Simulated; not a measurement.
# Single-point calculation, with input and output: Ni₃Si

Ni₃Si (Pm-3m, 4 atoms in the cell), computed with DFT PBE, scalar-relativistic, plane waves, PAW, spin-polarised.

The structure comes from a database or a generator, so it may or may not be a known phase. Figures and captions count atoms from 1; the log counts them from 0 in places.

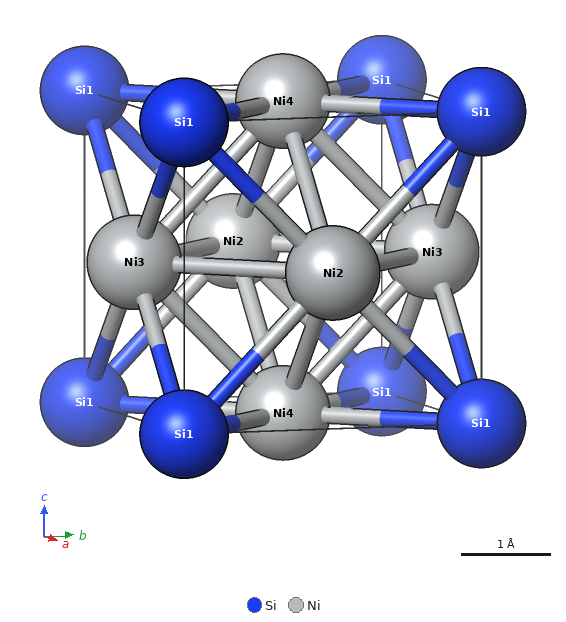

**Figure 1.** The structure (ball-and-stick view of the cell of the calculation, seen slightly off an axis; atoms are numbered from 1 in the order of the input). An atom can appear more than once, as a periodic image.

## Results in brief

```json
{"quantity": "outcome", "value": "converged"}
{"quantity": "space group (tolerance 0.01 Å)", "value": "Pm-3m (221)"}
{"quantity": "electrons treated", "value": "58"}
{"quantity": "free energy", "value": "−18156.7644 eV"}
{"quantity": "Fermi energy", "value": "16.709 eV"}
{"quantity": "gap on the k-point mesh", "value": "none (metallic)"}
{"quantity": "net moment of the cell", "value": "0.00 μB"}
{"quantity": "integrated absolute moment", "value": "0.00 μB"}
{"quantity": "pressure", "value": "−7.39 GPa"}
{"quantity": "largest force (length of the vector)", "value": "under 0.001 eV/Å"}
{"quantity": "hardware", "value": "1 thread of Intel Xeon @ 2.50GHz (Skylake/Cascade Lake), 189 GiB of memory available, shared host"}
{"quantity": "wall time", "value": "26 s"}
{"quantity": "peak memory", "value": "0.43 GiB"}
```

## Notes

Warnings of the run: starting moments were lost or changed. The cell is under a tension of 7.4 GPa at this level, so it is not at its volume of zero pressure.

## Input file
```yaml
crystal:
  lattice:
    - [3.55110002, 0.0, 0.0]
    - [0.0, 3.55110002, 0.0]
    - [0.0, 0.0, 3.55110002]
  atoms:
    - { symbol: Si, position: [0.0, 0.0, 0.0] }
    - { symbol: Ni, position: [0.0, 0.5, 0.5], spin: 2.0 }
    - { symbol: Ni, position: [0.5, 0.0, 0.5], spin: -2.0 }
    - { symbol: Ni, position: [0.5, 0.5, 0.0], spin: -2.0 }
basis:
  ecutwfc: 420
kpoints:
  mp_grid: { grid: [6, 6, 6] }
hamiltonian:
  xc: pbe
scf:
  occupations: { method: gaussian, width: 0.1 }
  lower_state_search: "off"
output:
  forces: true
  stress: true
  eigenvalues: true
  populations: true
magnetization:
  spin_polarized: true
```

Launch command:
```bash
dft run input.yaml --threads 1 --pin off --max-ram 2560MiB --backend cpu --events-out ev --progress --plain --runs-dir out
```

## The program's output
```
Engine: dft, x86_64-unknown-linux-gnu
Pseudopotentials: kind: paw
Pseudopotential: Si, paw, valence charge 4, recommended cutoff 420 eV (normal), Si.paw
Pseudopotential: Ni, paw, valence charge 18, recommended cutoff 420 eV (normal), Ni.paw
Functional definition: PBE
  parameter kappa = 0.804
  parameter beta = 0.06672455060314922
  exchange = pbe_x(kappa = kappa, mu = beta*pi^2/3)
  correlation = pbe_c(beta = beta)
Crystal: 4 atoms, lattice volume = 44.780 Å³
Basis set: ecut = 420 eV, 895 PW (Γ), exchange–correlation on 48×48×48 points (8 copies of the dense FFT grid, shifted against one another)
Bands: 39, of which v1, the nominal top of the filled ones, is band 29 counted from 1 (28 counted from 0)
Symmetry: 16 space group operations
Space group: P4/mmm (ITA 123), of the structure as read, at distance tolerance 3.6e-5 Å
Magnetic group: BNS 123.339 (UNI 999), of the structure as read, at distance tolerance 3.6e-5 Å
k-points: 40 of 216
Non-local potential: Si, projectors of the file, l = 0: 2, l = 1: 2, l = 2: 2
Non-local potential: Ni, projectors of the file, l = 0: 3, l = 1: 2, l = 2: 3, l = 3: 1
PAW form: soft (Blöchl's): semilocal exchange-correlation on the pseudo side does not see the compensation charge
PAW one-centre angular grid: Si, 110 points (default); XC on 64 Gauss nodes
PAW one-centre angular grid: Ni, 590 points (default); XC on 64 Gauss nodes
Initial density: superposition of atomic densities (chi_scale 0.1, normalization cell)
Starting moments: Σ|m| = 6 μB on 3 of 4 sites
Initial wavefunctions: pseudopotential atomic-orbital guess
Functional: x = pbe(κ = 0.804, μ = 0.2195149727645171), c = pbe(β = 0.06672455060314922)
SCF iter   1: F=—  HF=-18155.580315 eV  |F-HF|=—  |Δ(HF+E_count)|=         —  Δρ=1.73e-1 (↑1.73e-1 ↓1.45e-1)  dr2=2.46e0  dr2_m=9.86e0  M=-0.437 μB ∫|m|=2.040 μB  β_m=0.30  ethr=3.10e-3  ⟨swp⟩=5.1  Hψ=11048  notcnv=0  defer=7
Mixer restart at iter 1: flushing history
preconditioner: auto → Kerker (q_TF=auto, 2.848 Å⁻¹)  [metal: Δε(μ)=0.024 eV  Ē_g=10.395 eV  σ=0.100 eV  W_gap=0.13  n_scr=18 (ndim 8)  ℏωp=32.4 eV  f_vac=0.000  D(μ)=2.50/eV (n_scr^D=26)]
spin=Collinear: Kerker preconditioning applied to the charge; magnetization (m = ρ↑ − ρ↓) channel mixes plain (no charge-response kernel on spin).
spin-set hold released at iteration 1 (the charge has settled, or the pull on large starting moments outlasts its swing): the magnetisation degrees of freedom join the quasi-Newton model from the next iteration; the mixer history was flushed
SCF iter   2: F=—  HF=-18155.959455 eV  |F-HF|=—  |Δ(HF+E_count)|=   3.79e-1  Δρ=1.20e-1 (↑1.18e-1 ↓1.20e-1)  dr2=5.95e-1  dr2_m=5.74e0  M=-0.437 μB ∫|m|=1.849 μB  β_m=0.65  ethr=3.10e-3  ⟨swp⟩=2.1  Hψ=4331  notcnv=0  defer=298
SCF iter   3: F=—  HF=-18158.229310 eV  |F-HF|=—  |Δ(HF+E_count)|=    2.27e0  Δρ=1.41e-1 (↑1.41e-1 ↓6.26e-2)  dr2=1.07e1  dr2_m=1.01e0  M=0.010 μB ∫|m|=0.686 μB  β_m=0.50  ethr=1.03e-3  ⟨swp⟩=3.4  Hψ=6460  notcnv=0  defer=298
SCF iter   4: F=—  HF=-18156.880642 eV  |F-HF|=—  |Δ(HF+E_count)|=    1.35e0  Δρ=5.66e-2 (↑2.47e-2 ↓5.66e-2)  dr2=2.21e0  dr2_m=1.08e-1  M=-0.135 μB ∫|m|=0.429 μB  β_m=0.35  ethr=1.03e-3  ⟨swp⟩=3.4  Hψ=7067  notcnv=0  defer=281
SCF iter   5: F=—  HF=-18156.739305 eV  |F-HF|=—  |Δ(HF+E_count)|=   1.41e-1  Δρ=1.60e-2 (↑1.11e-2 ↓1.60e-2)  dr2=4.43e-2  dr2_m=5.54e-2  M=-0.080 μB ∫|m|=0.324 μB  β_m=0.68  ethr=1.03e-3  ⟨swp⟩=2.1  Hψ=4694  notcnv=0  defer=273
SCF iter   6: F=—  HF=-18156.765529 eV  |F-HF|=—  |Δ(HF+E_count)|=   2.62e-2  Δρ=7.86e-3 (↑7.25e-3 ↓7.86e-3)  dr2=5.43e-2  dr2_m=3.56e-3  M=-0.051 μB ∫|m|=0.127 μB  β_m=0.84  ethr=7.63e-5  ⟨swp⟩=2.0  Hψ=4356  notcnv=0  defer=273
SCF iter   7: F=—  HF=-18156.763998 eV  |F-HF|=—  |Δ(HF+E_count)|=   1.53e-3  Δρ=1.70e-3 (↑1.27e-3 ↓1.70e-3)  dr2=1.70e-3  dr2_m=4.39e-4  M=-0.027 μB ∫|m|=0.050 μB  β_m=0.83  ethr=7.63e-5  ⟨swp⟩=2.1  Hψ=4146  notcnv=0  defer=273
SCF iter   8: F=—  HF=-18156.764345 eV  |F-HF|=—  |Δ(HF+E_count)|=   3.47e-4  Δρ=1.53e-3 (↑1.53e-3 ↓4.41e-4)  dr2=7.44e-4  dr2_m=2.14e-4  M=-0.021 μB ∫|m|=0.038 μB  β_m=0.92  ethr=2.93e-6  ⟨swp⟩=2.0  Hψ=4120  notcnv=0  defer=273
SCF iter   9: F=—  HF=-18156.764386 eV  |F-HF|=—  |Δ(HF+E_count)|=   4.07e-5  Δρ=4.59e-4 (↑4.59e-4 ↓4.18e-4)  dr2=4.62e-6  dr2_m=7.43e-5  M=-0.012 μB ∫|m|=0.021 μB  β_m=0.96  ethr=1.28e-6  ⟨swp⟩=1.6  Hψ=3332  notcnv=0  defer=273
SCF iter  10: F=—  HF=-18156.764400 eV  |F-HF|=—  |Δ(HF+E_count)|=   1.41e-5  Δρ=4.09e-4 (↑1.41e-4 ↓4.09e-4)  dr2=6.35e-5  dr2_m=1.53e-5  M=-0.005 μB ∫|m|=0.008 μB  β_m=0.98  ethr=7.97e-9  ⟨swp⟩=2.3  Hψ=5315  notcnv=0  defer=273
SCF iter  11: F=—  HF=-18156.764400 eV  |F-HF|=—  |Δ(HF+E_count)|=   9.19e-9  Δρ=1.47e-4 (↑1.19e-4 ↓1.47e-4)  dr2=1.04e-5  dr2_m=1.96e-6  M=0.000 μB ∫|m|=0.002 μB  β_m=0.91  ethr=7.97e-9  ⟨swp⟩=2.2  Hψ=5232  notcnv=0  defer=273
SCF iter  12: F=—  HF=-18156.764399 eV  |F-HF|=—  |Δ(HF+E_count)|=   1.03e-6  Δρ=6.63e-5 (↑4.91e-5 ↓6.63e-5)  dr2=3.49e-6  dr2_m=3.26e-7  M=-0.000 μB ∫|m|=0.001 μB  β_m=0.95  ethr=7.97e-9  ⟨swp⟩=2.1  Hψ=4222  notcnv=0  defer=273
SCF iter  13: F=—  HF=-18156.764400 eV  |F-HF|=—  |Δ(HF+E_count)|=   4.65e-7  Δρ=9.75e-5 (↑9.75e-5 ↓8.14e-5)  dr2=1.06e-5  dr2_m=9.81e-8  M=-0.000 μB ∫|m|=0.001 μB  β_m=0.95  ethr=6.01e-9  ⟨swp⟩=2.0  Hψ=3866  notcnv=0  defer=273
SCF iter  14: F=—  HF=-18156.764399 eV  |F-HF|=—  |Δ(HF+E_count)|=   5.59e-7  Δρ=2.02e-5 (↑2.02e-5 ↓1.91e-5)  dr2=5.35e-7  dr2_m=1.69e-9  M=-0.000 μB ∫|m|=0.000 μB  β_m=0.98  ethr=6.01e-9  ⟨swp⟩=1.5  Hψ=3133  notcnv=0  defer=273
SCF iter  15: F=-18156.764399 eV  HF=-18156.764399 eV  |F-HF|=2.35e-8  |Δ(HF+E_count)|=   2.96e-8  Δρ=4.16e-6 (↑3.92e-6 ↓4.16e-6)  dr2=2.21e-8  dr2_m=2.32e-11  M=0.000 μB ∫|m|=0.000 μB  ethr=1.72e-10  ⟨swp⟩=8.7  Hψ=14199  notcnv=0
WARN: the starting moments were not kept: the SCF closed with an absolute magnetisation of 7.4e-6 μB, where they sum to 6 μB in size (3 sites). That is at most 0.1 of that sum. Measured as dr2_m measures the in/out step, that magnetisation stands 2.0e-11 eV from none, at or under the dr2_threshold of 1.0e-7 eV: it is no larger than a step whose dr2_m would equal this threshold. The system may hold no moment; this SCF shows only that its start led to no more than that. To try another start: raise the starting moments (crystal.atoms[].spin, magnetization.per_species, magnetization.initial_magnetization, or on a non-collinear deck that types none of these the spinor_matrix: blocks that start its atoms; where the total moment is fixed, keep their sum and leave initial_magnetization as it is; typed ones take the place of any that the run laid by itself, positive ones on a crystal's lanthanoids without a Hubbard term where scf.initial_density.shell_occupations: [] is typed) or, if the notice of its spin-set hold's release reads "site moments contracting" or "site moments show no strong build", lengthen the hold (scf.mixing.spin_hold: { on: { confirm: 4 } }). Each may lead to a state that holds a moment. A second SCF, from the converged charge density, with the starting moments and any scf.initial_density.shell_occupations laid on it anew, would have followed, and was not run: the deck does not ask for one (magnetization.retry_lost_moments is false, the default). To let it run, set magnetization.retry_lost_moments: true and run the deck again, where that key's refused combinations let it; where memory then withholds it, that run's warning says so.
SCF 1 converged in 15 iterations: F = -18156.764399 eV  dr2 = 2.21e-8
  greatest PAW one-centre occupation: 1.001 electrons in one spin orbital (limit 2), on the Ni atom at site 3 (counted from 0), in its partial waves of l = 1
```

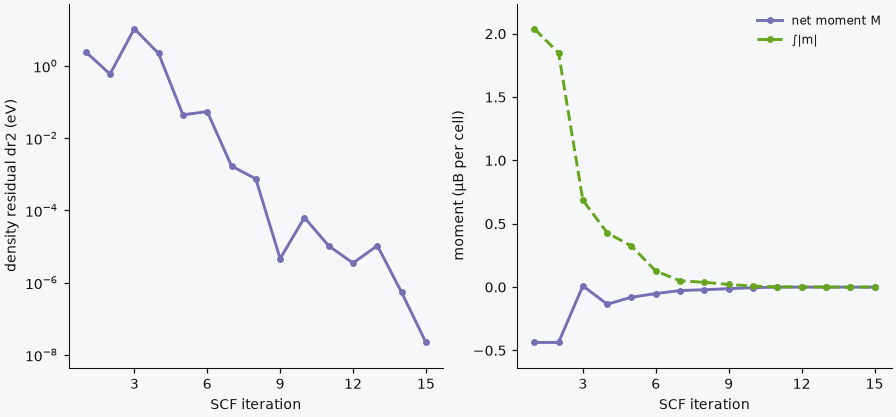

**Figure 2.** Convergence of the self-consistent field: density residual dr2 and magnetic moment against the SCF iteration. The residual falls unevenly and jumps up by a factor of two or more 3 times on the way down. The net moment goes from −0.4 to 0.0 μB per cell, and ∫|m| falls to zero.

```
SCF converged after 15 iterations
Magnetization: 0.0000 μB (29.0000 up, 29.0000 down)
Absolute magnetization: 0.0000 μB (∫|ρ↑−ρ↓|, with the PAW one-centre terms)
Spin contamination: 0.0000 ħ² per cell (⟨S²⟩ above its minimum at these occupations)
Per-site moments (μB) at R_I (Å): [(-6.597045190319367e-7, 1.035790348235645), (1.2040194051414486e-6, 1.035790348235645), (1.5338373210959546e-6, 1.035790348235645), (1.5338373207234863e-6, 1.035790348235645)]
Free energy (F): -18156.764399 eV
Harris-Foulkes:  -18156.764399 eV  (|F-HF|=2.35e-8)
Internal energy: -18156.755433 eV  (E = F + TS)
E sigma→0 (E₀):  -18156.759916 eV
Entropy (-TS):   -0.008966 eV (-2.242 meV/atom)
Fermi energy:    16.708984 eV
--- Per-component energies (eV) ---
  E_band       = -885.878498
  E_kinetic    = 892.576687
  E_local      = -11802.700732  (includes V_loc(G=0)·N_el)
  E_nonlocal   = 1933.058375
  E_hartree    = 5026.686548
  E_xc         = -311.556658
  E_vxc        = -377.568256  (∫ρ·V_xc dr)
  E_paw        = -5405.065968  (= ΣΔE_a)
  E_vpaw       = -1584.615008  (= ΣTr[D̂ρ^β])
  E_aug_tail   = 0.001398  (compensation charges beyond the density's cutoff)
  E_ewald      = -8489.755083
  E_smearing   = -0.008966  (= −TS)
  E_closure    = 0.000000  (closes the sum)
  Σ components = -18156.764399   (vs F -18156.764399, Δ=0.00e0)
--- Forces (eV/Å), atoms counted from 1 ---
  atom   1  Si    -0.00000000     0.00000000     0.00000000
  atom   2  Ni     0.00000000     0.00000000     0.00000000
  atom   3  Ni     0.00000000    -0.00000000     0.00000000
  atom   4  Ni     0.00000000     0.00000000     0.00000000
  max |Σ_I F_I| component: 1.66e-29 eV/Å
--- Stress (GPa, compression-positive) ---
       -7.393089       0.000000       0.000000
        0.000000      -7.393136       0.000000
        0.000000       0.000000      -7.393136
  P = ⅓ Tr σ = -7.3931 GPa (-73.931 kbar)
--- Band table (eV; the first three rows and the last of 80) ---
  k-point 0 ↑: bands = ["-86.4101", "-86.3800", "-86.3800", "-46.8742", "-46.8742", "-46.8742", "-46.8271", "-46.8271", "-46.8271", "-46.6761", "-46.6760", "-46.6760", "5.0037", "12.0033", "12.8306", "12.8306", "13.3294", "13.3294", "13.3294", "15.2282", "15.2282", "15.2282", "15.8000", "15.8000", "15.8000", "16.1047", "16.1048", "16.4184", "16.7275", "16.7275", "16.7276", "21.1358", "22.8108", "22.8108", "26.9114", "26.9114", "26.9114", "30.3500", "30.3500"]
  k-point 1 ↑: bands = ["-86.4083", "-86.3817", "-86.3800", "-46.8700", "-46.8700", "-46.8687", "-46.8285", "-46.8285", "-46.8275", "-46.6824", "-46.6788", "-46.6788", "5.3161", "11.8866", "12.4815", "13.0471", "13.2920", "13.2920", "13.4170", "14.8013", "14.8013", "15.1334", "15.1534", "15.9281", "15.9281", "16.0448", "16.1063", "16.2947", "16.7278", "17.3299", "17.3299", "21.5812", "22.7628", "23.8662", "25.8243", "25.8243", "26.3257", "29.1450", "29.1499"]
  k-point 2 ↑: bands = ["-86.4037", "-86.3863", "-86.3800", "-46.8599", "-46.8599", "-46.8563", "-46.8329", "-46.8329", "-46.8282", "-46.6964", "-46.6846", "-46.6845", "6.1841", "10.3409", "12.7402", "13.1691", "13.1692", "13.5842", "13.6307", "14.5865", "14.5866", "14.8413", "14.9050", "15.6496", "15.6496", "15.7057", "15.8927", "16.1635", "16.7285", "18.8129", "18.8130", "21.6178", "22.6418", "23.4740", "23.4740", "24.3858", "27.5387", "28.0786", "30.2417"]
  k-point 39 ↓: bands = ["-86.3900", "-86.3899", "-86.3899", "-46.8967", "-46.8967", "-46.8966", "-46.8188", "-46.7803", "-46.7803", "-46.7802", "-46.6465", "-46.6465", "8.7116", "12.5880", "12.5880", "12.5880", "13.0626", "13.0626", "13.0626", "14.6005", "14.6005", "14.6005", "15.3238", "15.3239", "15.3239", "15.5222", "15.5222", "16.2810", "16.5024", "16.5024", "16.5024", "17.7495", "20.5162", "20.5162", "20.5162", "32.8833", "32.8833", "33.1330", "33.1330"]
--- Löwdin populations: 4 sites ---
  site symbol       q [e]    m [muB]
     0     Si      4.4183    -0.0000
     1     Ni     17.6315     0.0000
     2     Ni     17.6315     0.0000
     3     Ni     17.6315     0.0000
  spilling = 0.011849 (of n_electrons = 58.000000)
```

## File populations.tsv
```
# site	symbol	l	j	q_up	q_dn
# orbitals = lowdin
# n_electrons = 58.000000
# spilling = 0.011849
0	Si	0_3S	-	0.738988	0.738988
0	Si	1_3P	-	1.470167	1.470168
1	Ni	0_3S	-	0.996577	0.996577
1	Ni	0_4S	-	0.370589	0.370589
1	Ni	1_3P	-	2.998315	2.998315
1	Ni	2_3D	-	4.450281	4.450280
2	Ni	0_3S	-	0.996577	0.996577
2	Ni	0_4S	-	0.370588	0.370588
2	Ni	1_3P	-	2.998315	2.998315
2	Ni	2_3D	-	4.450259	4.450257
3	Ni	0_3S	-	0.996577	0.996577
3	Ni	0_4S	-	0.370588	0.370588
3	Ni	1_3P	-	2.998315	2.998315
3	Ni	2_3D	-	4.450259	4.450257
```

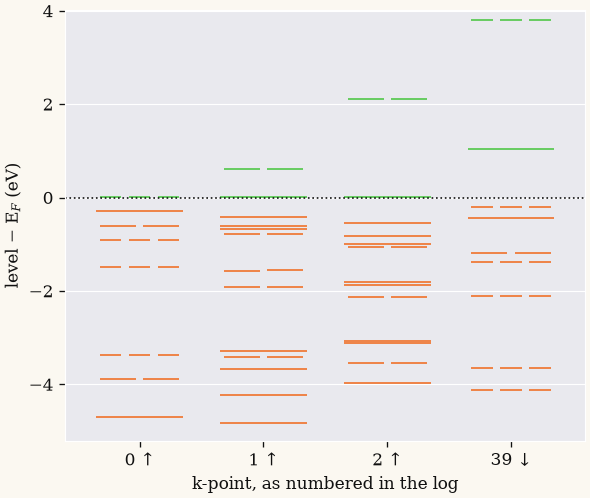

**Figure 3.** Kohn–Sham levels near the Fermi level (dotted) at the few k-points that the log prints; levels within 0.02 eV of each other stand side by side. The system is metallic on the full mesh.
